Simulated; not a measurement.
## Field-gradient calculation of MnRh2O4 (part 1 of 2)

System: MnRh2O4 (Fd-3m, 14 atoms in the cell).
Method: DFT, PBE+U, plane-wave PAW, default files, scalar-relativistic, frozen cores, Ueff = 3.9 eV on Mn d, spin-polarised.

The structure derives from a Materials Project entry. It belongs to a series of runs on one base structure; here: Hubbard U on the d shell, antiparallel start moments. Figures and captions count atoms from 1; the log counts them from 0 in places.

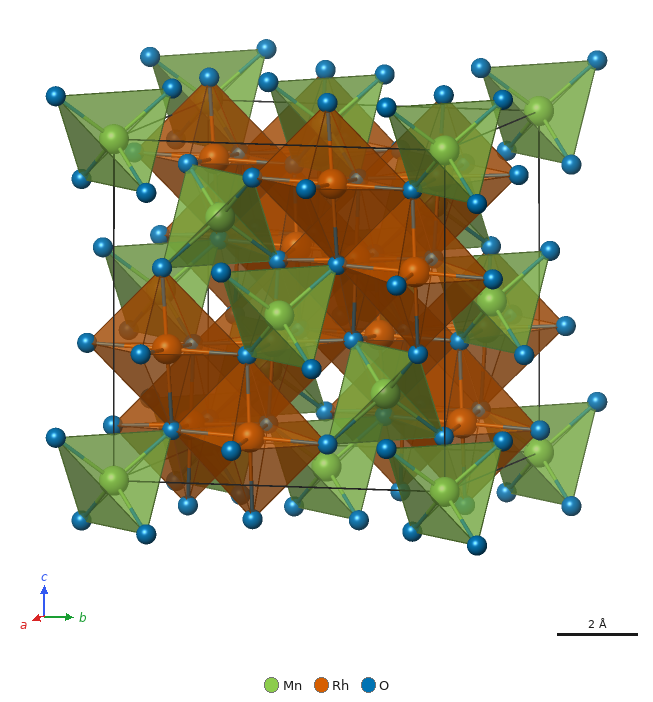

The structure as given in the input (polyhedral view of the cell 4 times as large as that of the calculation, set on its symmetry axes, seen slightly off an axis; polyhedra are completed across the faces of the cell).

### Input
```yaml
crystal:
  lattice:
    - [0.0, 4.3087709578, 4.3087709578]
    - [4.3087709578, 0.0, 4.3087709578]
    - [4.3087709578, 4.3087709578, 0.0]
  atoms:
    - { symbol: Mn, position: [0.0, 0.0, 0.0], spin: 5.0 }
    - { symbol: Mn, position: [0.25, 0.25, 0.25], spin: -5.0 }
    - { symbol: Rh, position: [0.625, 0.625, 0.125] }
    - { symbol: Rh, position: [0.625, 0.625, 0.625] }
    - { symbol: Rh, position: [0.625, 0.125, 0.625] }
    - { symbol: Rh, position: [0.125, 0.625, 0.625] }
    - { symbol: O, position: [0.3868393133, 0.83948206, 0.3868393133] }
    - { symbol: O, position: [0.3868393133, 0.3868393133, 0.3868393133] }
    - { symbol: O, position: [0.3868393133, 0.3868393133, 0.83948206] }
    - { symbol: O, position: [0.8631606867, 0.8631606867, 0.41051794] }
    - { symbol: O, position: [0.8631606867, 0.41051794, 0.8631606867] }
    - { symbol: O, position: [0.83948206, 0.3868393133, 0.3868393133] }
    - { symbol: O, position: [0.8631606867, 0.8631606867, 0.8631606867] }
    - { symbol: O, position: [0.41051794, 0.8631606867, 0.8631606867] }
magnetization:
  spin_polarized: true
kpoints:
  mp_grid: { grid: [5, 5, 5] }
scf:
  occupations: { method: fermi_dirac, width: 0.02 }
hamiltonian:
  xc: pbe
  pseudopotentials: { kind: paw, frozen_core: stored }
  hubbard: [{ species: Mn, l: d, u_eff: 3.9 }]
output:
  forces: true
  stress: true
  populations: true
  efg: { quadrupole_moments_barn: { Mn: 0.33, O: -0.02558 } }
  write_density: true
  write_potential: true
  elf: true
  volumetric_format: npy
```

Run on 1 thread of AMD EPYC (Zen 3), 189 GiB of memory available, shared host.

Launched with:
```bash
dft run input.yaml --threads 1 --pin off --max-ram 3072MiB --backend cpu --events-out ev --progress --plain --runs-dir out
```

### The program's output
```
Mn: projections on atomic orbitals take those of the free atom [Ne] 3s2 3p6 3d5 4s2, of charge +0.00 (hamiltonian.pseudopotentials.projection_atoms); the dataset's partial waves leave at most 9.0e-7 of an orbital's norm unspanned inside its sphere
Rh: projections on atomic orbitals take those of the free atom [Ar 3d10] 4s2 4p6 4d8 5s1, of charge +0.00 (hamiltonian.pseudopotentials.projection_atoms); the dataset's partial waves leave at most 8.9e-6 of an orbital's norm unspanned inside its sphere
O: projections on atomic orbitals take those of the free atom [He] 2s2 2p4, of charge +0.00 (hamiltonian.pseudopotentials.projection_atoms); the dataset's partial waves leave at most 1.9e-8 of an orbital's norm unspanned inside its sphere
Rh: output.efg is read without spin–orbit coupling, which moves field gradients at and beside such atoms by some per cent and up to a factor of two; PAW files take it under magnetization.noncollinear and magnetization.spin_orbit
Engine: dft, x86_64-unknown-linux-gnu
Pseudopotentials: kind: paw
Pseudopotential: Mn, paw, valence charge 15, recommended cutoff 420 eV (normal), Mn.paw
Pseudopotential: Rh, paw, valence charge 17, recommended cutoff 420 eV (normal), Rh.paw
Pseudopotential: O, paw, valence charge 6, recommended cutoff 420 eV (normal), O.paw
Functional definition: PBE
  parameter kappa = 0.804
  parameter beta = 0.06672455060314922
  exchange = pbe_x(kappa = kappa, mu = beta*pi^2/3)
  correlation = pbe_c(beta = beta)
Crystal: 14 atoms, lattice volume = 159.989 Å³
Basis set: ecut = 420 eV, 3119 PW (Γ), exchange–correlation on 90×90×90 points (8 copies of the dense FFT grid, shifted against one another)
Bands: 94, of which v1, the nominal top of the filled ones, is band 73 counted from 1 (72 counted from 0)
Symmetry: 24 space group operations
Space group: F-43m (ITA 216), of the structure as read, at distance tolerance 5.4e-5 Å
Magnetic group: BNS 227.130 (UNI 1632), of the structure as read, at distance tolerance 5.4e-5 Å
k-points: 10 of 125 (time reversal used)
Non-local potential: Mn, projectors of the file, l = 0: 3, l = 1: 2, l = 2: 3, l = 3: 1
Non-local potential: Rh, projectors of the file, l = 0: 3, l = 1: 2, l = 2: 2, l = 3: 1
Non-local potential: O, projectors of the file, l = 0: 2, l = 1: 2, l = 2: 1
PAW form: soft (Blöchl's): semilocal exchange-correlation on the pseudo side does not see the compensation charge
PAW one-centre angular grid: Mn, 590 points (default); XC on 64 Gauss nodes
PAW one-centre angular grid: Rh, 590 points (default); XC on 64 Gauss nodes
PAW one-centre angular grid: O, 110 points (default); XC on 64 Gauss nodes
Initial density: superposition of atomic densities (chi_scale 0.1, normalization cell, long waves kept (reshape's long-wave potential 0.15 eV rms))
Starting moments: Σ|m| = 10 μB on 2 of 14 sites
Starting magnetic order: antiferromagnet; an inversion exchanges its spin sublattices: spin-degenerate at every k-point
Initial wavefunctions: pseudopotential atomic-orbital guess
Functional: x = pbe(κ = 0.804, μ = 0.2195149727645171), c = pbe(β = 0.06672455060314922)
SCF iter   1: F=—  HF=-37966.084650 eV  |F-HF|=—  |Δ(HF+E_count)|=         —  Δρ=3.24e-1 (↑3.24e-1 ↓3.24e-1)  dr2=6.68e2  dr2_m=5.17e1  M=-0.000 μB ∫|m|=0.931 μB  β_m=0.30  ethr=3.10e-3  ⟨swp⟩=5.0  Hψ=5758  notcnv=0  defer=88
preconditioner: auto → Resta (q_TF=auto, 2.687 Å⁻¹)  ε∞=8.3  [insulator: Δε(μ)=0.051 eV  Ē_g=10.772 eV  σ=0.020 eV  W_gap=0.51  n_scr=58 (ndim 8)  ℏωp=29.1 eV  f_vac=0.000  D(μ)=15.36/eV (n_scr^D=180)  ε∞_Penn≈8.3]
spin=Collinear: Resta preconditioning applied to the charge; magnetization (m = ρ↑ − ρ↓) channel mixes plain (no charge-response kernel on spin).
SCF iter   2: F=—  HF=-37961.701099 eV  |F-HF|=—  |Δ(HF+E_count)|=    4.38e0  Δρ=2.52e-1 (↑2.52e-1 ↓2.52e-1)  dr2=4.25e2  dr2_m=1.80e1  M=0.000 μB ∫|m|=3.095 μB  β_m=0.30  ethr=3.10e-3  ⟨swp⟩=4.0  Hψ=5150  notcnv=0  defer=238
preconditioner: auto → Kerker (q_TF=auto, 2.687 Å⁻¹)  [metal: Δε(μ)=0.026 eV  Ē_g=12.056 eV  σ=0.020 eV  W_gap=0.31  n_scr=58 (ndim 8)  ℏωp=29.1 eV  f_vac=0.000  D(μ)=11.67/eV (n_scr^D=136)]
spin=Collinear: Kerker preconditioning applied to the charge; magnetization (m = ρ↑ − ρ↓) channel mixes plain (no charge-response kernel on spin).
SCF iter   3: F=—  HF=-37937.153344 eV  |F-HF|=—  |Δ(HF+E_count)|=    2.45e1  Δρ=8.66e-2 (↑8.66e-2 ↓8.66e-2)  dr2=4.70e0  dr2_m=6.66e0  M=0.000 μB ∫|m|=9.139 μB  β_m=1.00  ethr=3.10e-3  ⟨swp⟩=4.0  Hψ=4156  notcnv=0  defer=254
SCF iter   4: F=—  HF=-37936.995063 eV  |F-HF|=—  |Δ(HF+E_count)|=   1.58e-1  Δρ=4.02e-2 (↑4.02e-2 ↓4.02e-2)  dr2=1.93e0  dr2_m=7.63e-2  M=0.000 μB ∫|m|=9.476 μB  β_m=1.00  ethr=3.10e-3  ⟨swp⟩=2.0  Hψ=3384  notcnv=0  defer=256
SCF iter   5: F=—  HF=-37938.757930 eV  |F-HF|=—  |Δ(HF+E_count)|=    1.76e0  Δρ=1.78e-2 (↑1.78e-2 ↓1.78e-2)  dr2=1.21e0  dr2_m=8.69e-2  M=0.000 μB ∫|m|=9.548 μB  β_m=0.30  ethr=1.32e-3  ⟨swp⟩=3.1  Hψ=3613  notcnv=0  defer=260
Mixer restart at iter 5: flushing history
spin-set hold released at iteration 5 (site moments contracting): the magnetisation degrees of freedom join the quasi-Newton model from the next iteration; the mixer history was flushed
SCF iter   6: F=—  HF=-37939.233852 eV  |F-HF|=—  |Δ(HF+E_count)|=   4.76e-1  Δρ=8.20e-3 (↑8.20e-3 ↓8.20e-3)  dr2=1.54e-1  dr2_m=2.94e-2  M=0.000 μB ∫|m|=9.594 μB  β_m=0.50  ethr=8.30e-4  ⟨swp⟩=2.1  Hψ=3340  notcnv=0  defer=256
SCF iter   7: F=—  HF=-37939.975598 eV  |F-HF|=—  |Δ(HF+E_count)|=   7.42e-1  Δρ=3.22e-3 (↑3.22e-3 ↓3.22e-3)  dr2=2.71e-2  dr2_m=9.09e-3  M=0.000 μB ∫|m|=9.659 μB  β_m=0.62  ethr=1.05e-4  ⟨swp⟩=4.2  Hψ=3564  notcnv=0  defer=256
SCF iter   8: F=—  HF=-37940.047962 eV  |F-HF|=—  |Δ(HF+E_count)|=   7.24e-2  Δρ=1.06e-3 (↑1.06e-3 ↓1.06e-3)  dr2=1.09e-2  dr2_m=7.56e-4  M=0.000 μB ∫|m|=9.689 μB  β_m=0.81  ethr=1.86e-5  ⟨swp⟩=3.0  Hψ=3402  notcnv=0  defer=256
SCF iter   9: F=—  HF=-37940.050148 eV  |F-HF|=—  |Δ(HF+E_count)|=   2.19e-3  Δρ=4.45e-4 (↑4.45e-4 ↓4.44e-4)  dr2=2.14e-3  dr2_m=8.40e-5  M=0.000 μB ∫|m|=9.689 μB  β_m=0.91  ethr=7.49e-6  ⟨swp⟩=2.6  Hψ=2878  notcnv=0  defer=256
SCF iter  10: F=—  HF=-37940.050677 eV  |F-HF|=—  |Δ(HF+E_count)|=   5.29e-4  Δρ=4.29e-4 (↑4.29e-4 ↓4.29e-4)  dr2=1.29e-3  dr2_m=1.08e-6  M=0.000 μB ∫|m|=9.688 μB  β_m=0.77  ethr=1.46e-6  ⟨swp⟩=2.2  Hψ=2738  notcnv=0  defer=256
SCF iter  11: F=—  HF=-37940.050566 eV  |F-HF|=—  |Δ(HF+E_count)|=   1.11e-4  Δρ=1.08e-4 (↑1.08e-4 ↓1.08e-4)  dr2=5.54e-5  dr2_m=4.21e-6  M=0.000 μB ∫|m|=9.688 μB  β_m=0.80  ethr=8.83e-7  ⟨swp⟩=2.0  Hψ=2444  notcnv=0  defer=256
SCF iter  12: F=—  HF=-37940.050571 eV  |F-HF|=—  |Δ(HF+E_count)|=   4.57e-6  Δρ=2.40e-5 (↑2.39e-5 ↓2.40e-5)  dr2=3.63e-6  dr2_m=1.42e-7  M=0.000 μB ∫|m|=9.688 μB  β_m=0.90  ethr=3.79e-8  ⟨swp⟩=2.0  Hψ=3018  notcnv=0  defer=256
SCF iter  13: F=—  HF=-37940.050574 eV  |F-HF|=—  |Δ(HF+E_count)|=   3.05e-6  Δρ=8.58e-6 (↑8.23e-6 ↓8.58e-6)  dr2=2.85e-7  dr2_m=2.29e-8  M=0.000 μB ∫|m|=9.688 μB  β_m=0.95  ethr=2.48e-9  ⟨swp⟩=2.0  Hψ=2480  notcnv=0  defer=256
SCF iter  14: F=-37940.050574 eV  HF=-37940.050574 eV  |F-HF|=2.33e-8  |Δ(HF+E_count)|=   2.05e-7  Δρ=3.36e-6 (↑2.81e-6 ↓3.36e-6)  dr2=3.66e-8  dr2_m=1.38e-9  M=0.000 μB ∫|m|=9.688 μB  ethr=6.85e-11  ⟨swp⟩=13.9  Hψ=13156  notcnv=0
SCF 1 converged in 14 iterations: F = -37940.050574 eV  dr2 = 3.66e-8
  greatest PAW one-centre occupation: 1.003 electrons in one spin orbital (limit 2), on the Mn atom at site 0 (counted from 0), in its partial waves of l = 1
```

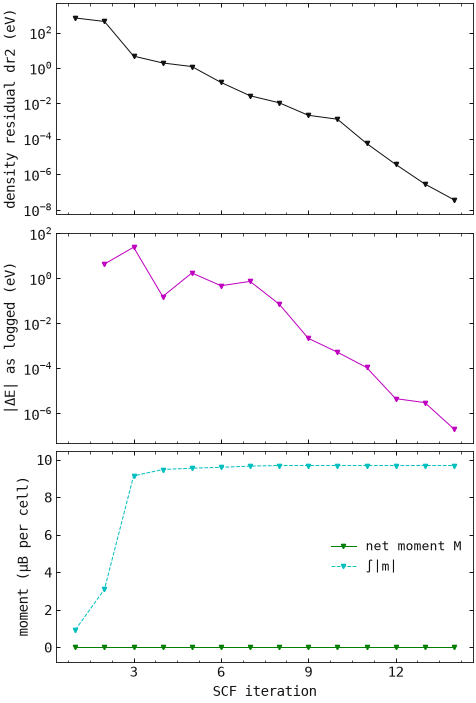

Convergence of the self-consistent field: density residual dr2, size of the energy change and magnetic moment against the SCF iteration. The residual falls at every step. The net moment stays at 0.0 μB per cell.

```
SCF converged after 14 iterations
Magnetization: 0.0000 μB (73.0000 up, 73.0000 down)
Absolute magnetization: 9.6989 μB (∫|ρ↑−ρ↓|, with the PAW one-centre terms)
Spin contamination: 5.0306 ħ² per cell (⟨S²⟩ above its minimum at these occupations)
Per-site moments (μB) at R_I (Å): [(3.9966655291125224, 0.8425173845909856), (-3.9966673636706336, 0.8425173845909856), (-5.330732366536978e-7, 0.8486879354964121), (-5.330732364980212e-7, 0.8486879354964121), (-5.330732364399428e-7, 0.8486879354964121), (-5.330732366120804e-7, 0.8486879354964121), (0.002471035448646262, 0.8425173845909856), (0.002471035448646224, 0.8425173845909856), (0.0024710354486466857, 0.8425173845909856), (-0.0024710300676474705, 0.8425173845909856), (-0.002471030067647499, 0.8425173845909856), (0.0024710354486465152, 0.8425173845909856), (-0.002471030067647836, 0.8425173845909856), (-0.0024710300676472467, 0.8425173845909856)]
Free energy (F): -37940.050574 eV
Harris-Foulkes:  -37940.050574 eV  (|F-HF|=2.33e-8)
Internal energy: -37940.050574 eV  (E = F + TS)
E sigma→0 (E₀):  -37940.050574 eV
Fermi energy:    13.322347 eV
--- Per-component energies (eV) ---
  E_band       = -1374.686679
  E_kinetic    = 4284.837059
  E_local      = -15570.746845  (includes V_loc(G=0)·N_el)
  E_nonlocal   = 2318.443816
  E_hartree    = 5869.895845
  E_xc         = -1691.923920
  E_vxc        = -2140.811432  (∫ρ·V_xc dr)
  E_hubbard    = 1.305442  (on-site DFT+U / exact-exchange correction)
  E_vhub       = -17.785344  (the Hubbard potential's part of the band-sum identity)
  E_paw        = -18227.646493  (= ΣΔE_a)
  E_vpaw       = -1988.431663  (= ΣTr[D̂ρ^β])
  E_aug_tail   = 0.023838  (compensation charges beyond the density's cutoff)
  E_ewald      = -14924.239316
  E_smearing   = -0.000000  (= −TS)
  E_closure    = 0.000000  (closes the sum)
  Σ components = -37940.050574   (vs F -37940.050574, Δ=0.00e0)
--- Forces (eV/Å), atoms counted from 1 ---
  atom   1  Mn     0.00000000     0.00000000    -0.00000000
  atom   2  Mn    -0.00000000     0.00000000    -0.00000000
  atom   3  Rh    -0.00001559    -0.00001559     0.00001559
  atom   4  Rh     0.00001559     0.00001559     0.00001559
  atom   5  Rh    -0.00001559     0.00001559    -0.00001559
  atom   6  Rh     0.00001559    -0.00001559    -0.00001559
  atom   7  O     -0.18354470     0.18354470    -0.18354470
  atom   8  O      0.18354470     0.18354470     0.18354470
  atom   9  O     -0.18354470    -0.18354470     0.18354470
  atom  10  O      0.18353145     0.18353145    -0.18353145
  atom  11  O      0.18353145    -0.18353145     0.18353145
  atom  12  O      0.18354470    -0.18354470    -0.18354470
  atom  13  O     -0.18353145    -0.18353145    -0.18353145
  atom  14  O     -0.18353145     0.18353145     0.18353145
  max |Σ_I F_I| component: 1.67e-16 eV/Å
--- Stress (GPa, compression-positive) ---
        5.854090      -0.000000      -0.000000
       -0.000000       5.854090       0.000000
       -0.000000       0.000000       5.854090
  P = ⅓ Tr σ = 5.8541 GPa (58.541 kbar)
--- PAW observables at the nuclei: V_zz in 10²¹ V/m², potentials from the cell's mean, atoms counted from 1 ---
  atom   1  Mn V_zz =    -0.000000   η = 0.0000   by run symmetry: forbidden   C_q = -0.0000 MHz
            electrostatic potential = -3032.507448 V   contact ρ = 87782.761530 e/Å³   contact ρ_s (e/Å³): all electrons -3.602258, valence +5.848053
  atom   2  Mn V_zz =    -0.000000   η = 0.0000   by run symmetry: forbidden   C_q = -0.0000 MHz
            electrostatic potential = -3032.507842 V   contact ρ = 87782.761674 e/Å³   contact ρ_s (e/Å³): all electrons +3.602245, valence -5.848076
  atom   3  Rh V_zz =    -2.619481   η = 0.0000   by run symmetry: allowed
            electrostatic potential = -7019.111966 V   contact ρ = 789860.454995 e/Å³   contact ρ_s (e/Å³): all electrons -0.000007, valence -0.000007
  atom   4  Rh V_zz =    -2.619481   η = 0.0000   by run symmetry: allowed
            electrostatic potential = -7019.111966 V   contact ρ = 789860.454995 e/Å³   contact ρ_s (e/Å³): all electrons -0.000007, valence -0.000007
  atom   5  Rh V_zz =    -2.619481   η = 0.0000   by run symmetry: allowed
            electrostatic potential = -7019.111966 V   contact ρ = 789860.454995 e/Å³   contact ρ_s (e/Å³): all electrons -0.000007, valence -0.000007
  atom   6  Rh V_zz =    -2.619481   η = 0.0000   by run symmetry: allowed
            electrostatic potential = -7019.111966 V   contact ρ = 789860.454995 e/Å³   contact ρ_s (e/Å³): all electrons -0.000007, valence -0.000007
  atom   7  O  V_zz =    -1.151029   η = 0.0000   by run symmetry: allowed   C_q = +0.7119 MHz
            electrostatic potential = -626.648360 V   contact ρ = 2157.195713 e/Å³   contact ρ_s (e/Å³): all electrons -0.274245, valence -0.259147
  atom   8  O  V_zz =    -1.151029   η = 0.0000   by run symmetry: allowed   C_q = +0.7119 MHz
            electrostatic potential = -626.648360 V   contact ρ = 2157.195713 e/Å³   contact ρ_s (e/Å³): all electrons -0.274245, valence -0.259147
  atom   9  O  V_zz =    -1.151029   η = 0.0000   by run symmetry: allowed   C_q = +0.7119 MHz
            electrostatic potential = -626.648360 V   contact ρ = 2157.195713 e/Å³   contact ρ_s (e/Å³): all electrons -0.274245, valence -0.259147
  atom  10  O  V_zz =    -1.151003   η = 0.0000   by run symmetry: allowed   C_q = +0.7119 MHz
            electrostatic potential = -626.649083 V   contact ρ = 2157.195825 e/Å³   contact ρ_s (e/Å³): all electrons +0.274243, valence +0.259145
  atom  11  O  V_zz =    -1.151003   η = 0.0000   by run symmetry: allowed   C_q = +0.7119 MHz
            electrostatic potential = -626.649083 V   contact ρ = 2157.195825 e/Å³   contact ρ_s (e/Å³): all electrons +0.274243, valence +0.259145
  atom  12  O  V_zz =    -1.151029   η = 0.0000   by run symmetry: allowed   C_q = +0.7119 MHz
            electrostatic potential = -626.648360 V   contact ρ = 2157.195713 e/Å³   contact ρ_s (e/Å³): all electrons -0.274245, valence -0.259147
  atom  13  O  V_zz =    -1.151003   η = 0.0000   by run symmetry: allowed   C_q = +0.7119 MHz
            electrostatic potential = -626.649083 V   contact ρ = 2157.195825 e/Å³   contact ρ_s (e/Å³): all electrons +0.274243, valence +0.259145
  atom  14  O  V_zz =    -1.151003   η = 0.0000   by run symmetry: allowed   C_q = +0.7119 MHz
            electrostatic potential = -626.649083 V   contact ρ = 2157.195825 e/Å³   contact ρ_s (e/Å³): all electrons +0.274243, valence +0.259145
--- Band table (eV; the first three rows and the last of 20) ---
  k-point 0 ↑: bands = ["-68.5620", "-65.7269", "-65.7111", "-65.7111", "-65.7111", "-63.6305", "-37.3207", "-37.3207", "-37.3207", "-33.8411", "-33.7001", "-33.7001", "-33.7001", "-33.6165", "-33.6165", "-33.5839", "-33.5839", "-33.5839", "-33.5555", "-33.5555", "-33.5555", "-32.4912", "-32.4912", "-32.4912", "-7.0260", "-6.1572", "-6.1572", "-6.1572", "-5.8651", "-5.7291", "-5.7291", "-5.7291", "4.6720", "5.6875", "5.6875", "5.6875", "6.3161", "6.3161", "6.7152", "6.7152", "6.7152", "6.7481", "6.8524", "6.8524", "7.1173", "7.1173", "7.1173", "8.2097", "8.2097", "8.2097", "9.0685", "9.0685", "9.2614", "9.2614", "9.2614", "9.3111", "9.3111", "9.3111", "10.4974", "10.4974", "10.7035", "10.7035", "10.7035", "11.6386", "11.6386", "11.6386", "11.7620", "12.2896", "12.2896", "12.2896", "12.5872", "12.5872", "12.5872", "15.0580", "15.0580", "15.0580", "15.1836", "15.2327", "15.2327", "15.4611", "15.4611", "15.4611", "16.9695", "16.9695", "16.9695", "17.0726", "17.0726", "20.0021", "20.0021", "20.0021", "20.1264", "20.6897", "20.6897", "20.6897"]
```

The run behind this (14 atoms in its input) needed 2.5 min (wall time) on one thread of AMD EPYC (Zen 3). The machine was shared, so the time is rough. The program was a development build.
